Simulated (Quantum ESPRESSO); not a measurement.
**Energy of GeSe along an even scaling of the cell**

System: GeSe (Fm-3m, 2 atoms in the cell).
Method: Kohn-Sham DFT of a periodic cell, PBE, SSSP 1.3 efficiency PBE, no spin polarisation (Quantum ESPRESSO 7.5).

The 7 runs differ only in the geometry, by an even scaling of the cell at fixed fractional positions. The structure derives from a Materials Project entry.

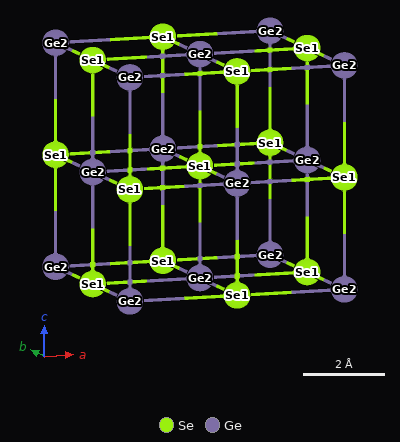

Figure 1. The structure of run 4 (ball-and-stick view of the cell 4 times as large as that of the calculation, set on its symmetry axes, seen slightly off an axis; atoms are numbered from 1 in the order of the input).

**Input of run 4**
```
&CONTROL
  calculation = 'scf'
  prefix = 'pwscf'
  outdir = './tmp'
  pseudo_dir = './pseudo'
  tprnfor = .true.
  tstress = .true.
  disk_io = 'nowf'
/
&SYSTEM
  ibrav = 0
  nat = 2
  ntyp = 2
  ecutwfc = 55
  ecutrho = 440
  nbnd = 16
  occupations = 'smearing'
  smearing = 'fd'
  degauss = 0.00367493
/
&ELECTRONS
  conv_thr = 4d-10
  electron_maxstep = 120
  mixing_beta = 0.5
/
ATOMIC_SPECIES
Se    78.9710 Se_pbe_v1.uspp.F.UPF
Ge    72.6300 ge_pbe_v1.4.uspp.F.UPF
CELL_PARAMETERS angstrom
   0.0000000000    2.8084536552    2.8084536552
   2.8084536552    0.0000000000    2.8084536552
   2.8084536552    2.8084536552    0.0000000000
ATOMIC_POSITIONS crystal
Se     0.5000000000    0.5000000000    0.5000000000
Ge     0.0000000000    0.0000000000    0.0000000000
K_POINTS automatic
8 8 8 0 0 0
```

Command:
```bash
OMP_NUM_THREADS=1 pw.x -in pw.in > pw.out
```

Run 3 differs from it as follows:
```diff
-   0.0000000000    2.8084536552    2.8084536552
-   2.8084536552    0.0000000000    2.8084536552
-   2.8084536552    2.8084536552    0.0000000000
+   0.0000000000    2.7896044050    2.7896044050
+   2.7896044050    0.0000000000    2.7896044050
+   2.7896044050    2.7896044050    0.0000000000
```

**Results, with one run withheld**

| run | volume per atom (Å³) | free energy per atom, from the lowest run given (meV) | pressure (GPa) | gap on the mesh (eV) |
| --- | --- | --- | --- | --- |
| 1 | 20.822 | 31.99 | 5.94 | 0.36 |
| 2 | 21.265 | 17.87 | 4.28 | 0.28 |
| 3 | 21.708 | ? | ? | ? |
| 4 | 22.151 | 2.30 | 1.44 | 0.14 |
| 5 | 22.594 | 0.00 | 0.24 | 0.07 |
| 6 | 23.037 | 0.86 | −0.85 | 0.01 |
| 7 | 23.481 | 4.58 | −1.83 | 0.05 |

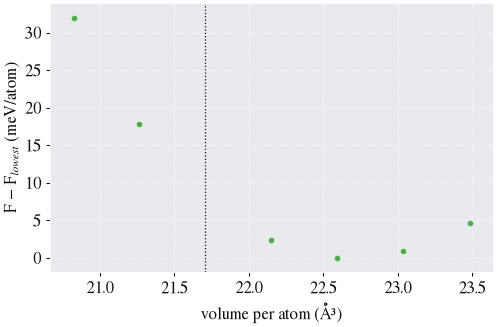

Figure 2. Free energy per atom of the runs given; the dotted line marks run 3.

Estimate the energy of run 3 from the others.

A cubic polynomial in V^(−2/3) (the Birch–Murnaghan form), fitted to the 6 runs given, misses them by under 0.01 meV per atom. With x = V^(−2/3) − 0.12663 Å⁻², it reads F = 1.9454 + 2181.2 x + 5.9189e+05 x² + 1.1223e+06 x³ (meV per atom). At run 3 it gives 8.12 meV per atom, and the run itself gives 8.13. The slope of the fit gives a pressure −dF/dV of 2.79 GPa there, and the run prints 2.78 GPa. The fit has its minimum at 22.688 Å³ per atom, where V d²F/dV² gives 57.2 GPa: the bulk modulus at this level, since symmetry fixes the shape and the positions. The gap on the mesh lies between 0.01 eV (run 6) and 0.36 eV (run 1); run 3 has 0.21 eV. These are gaps of this functional on this mesh, which can miss the band edges; they aren't the measured gap.

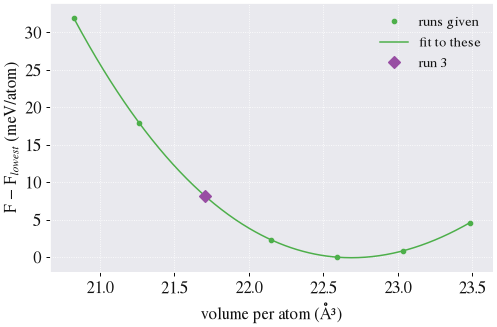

Figure 3. The fit and the withheld run.

**Some lines of the output (run 3)**
```
[...]
     unit-cell volume          =     292.9911 (a.u.)^3
     number of k points=    29  Fermi-Dirac smearing, width (Ry)=  0.0037
     total energy              =    -257.27716344 Ry
     total energy              =    -257.28316771 Ry
     total energy              =    -257.28367472 Ry
     total energy              =    -257.28370879 Ry
     total energy              =    -257.28371789 Ry
     total energy              =    -257.28371795 Ry
     total energy              =    -257.28371796 Ry
     the Fermi energy is     8.7430 ev
!    total energy              =    -257.28371796 Ry
     The total energy is F=E-TS. E is the sum of the following terms:
     Computing stress (Cartesian axis) and pressure
          total   stress  (Ry/bohr**3)                   (kbar)     P=       27.85
```

Timing: 7 timed runs behind this (PBE single point; inputs of 2 atoms) needed 18 to 24 s of wall time each (median 20 s), on one thread of Intel Xeon Platinum 8488C (Sapphire Rapids). The hosts were shared, so the times are rough.
